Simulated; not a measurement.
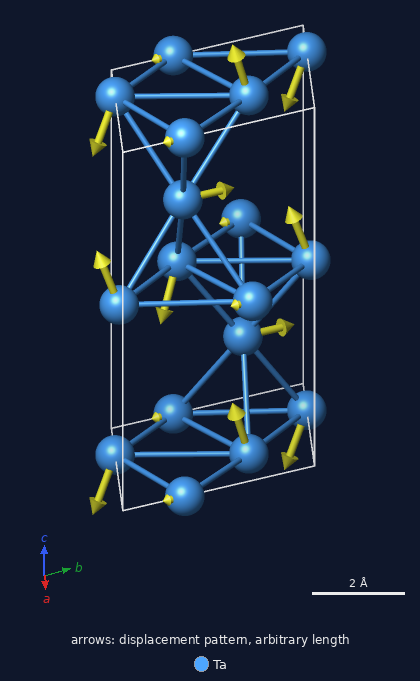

The lowest optical mode of crystalline Ta, space group P6₃22 (No. 182), at the zone centre. The yellow arrows are the displacements of the atoms (eigenvector over the root of the mass), of arbitrary overall length and sign. The picture is a ball-and-stick view of the cell of the calculation, seen from a free direction.

These are results of an electronic-structure code, DFT PBEsol, scalar-relativistic, plane waves, PAW, not measurements.

The input:
```yaml
crystal:
  lattice:
    - [4.9704539729, 0.0, 0.0]
    - [-2.4852269865, 4.3045394089, 0.0]
    - [0.0, 0.0, 8.3683699696]
  atoms:
    - { symbol: Ta, position: [0.0, 0.3231711746, 0.0] }
    - { symbol: Ta, position: [0.3231711746, 0.0, 0.0] }
    - { symbol: Ta, position: [0.6768288254, 0.6768288254, 0.0] }
    - { symbol: Ta, position: [1.0, 0.6768288254, 0.5] }
    - { symbol: Ta, position: [0.6768288254, 0.0, 0.5] }
    - { symbol: Ta, position: [0.3231711746, 0.3231711746, 0.5] }
    - { symbol: Ta, position: [0.6666666667, 0.3333333333, 0.75] }
    - { symbol: Ta, position: [0.3333333333, 0.6666666667, 0.25] }
basis:
  ecutwfc: 420
kpoints:
  mp_grid: { grid: [12, 12, 6] }
hamiltonian:
  xc: pbesol
scf:
  occupations: { method: gaussian, width: 0.15 }
output:
  eigenvalues: true
phonons:
  method: fd
  supercell: [1, 1, 1]
  amplitude: 0.02
  eigenvectors: true
  dielectric: false
```

Run as
```bash
dft run input.yaml --threads 2 --pin off --max-ram 5120MiB --backend cpu --events-out ev --progress --plain --runs-dir out
```

### Is the structure stable against all modes at this point?

No. This is the E₁ mode (doubly degenerate; one member of the set is drawn) at 79i cm⁻¹, the lowest optical level, infrared- and Raman-active by symmetry. The crystal is a metal, so free carriers screen the infrared response. The frequency is imaginary, so the structure is unstable against this distortion. Freezing in the drawn pattern lowers the space group from P6₃22 to C2 (No. 5). In all, 2 levels are unstable: E₁ 79i cm⁻¹, E₂ 66i cm⁻¹.

Timing: the PBEsol phonon run behind this took 5.9 min of wall time on 2 threads of Intel Xeon 6975P-C (Granite Rapids), with a peak memory of 3.2 GiB. The host was shared, so the time is rough. The program was a development build.
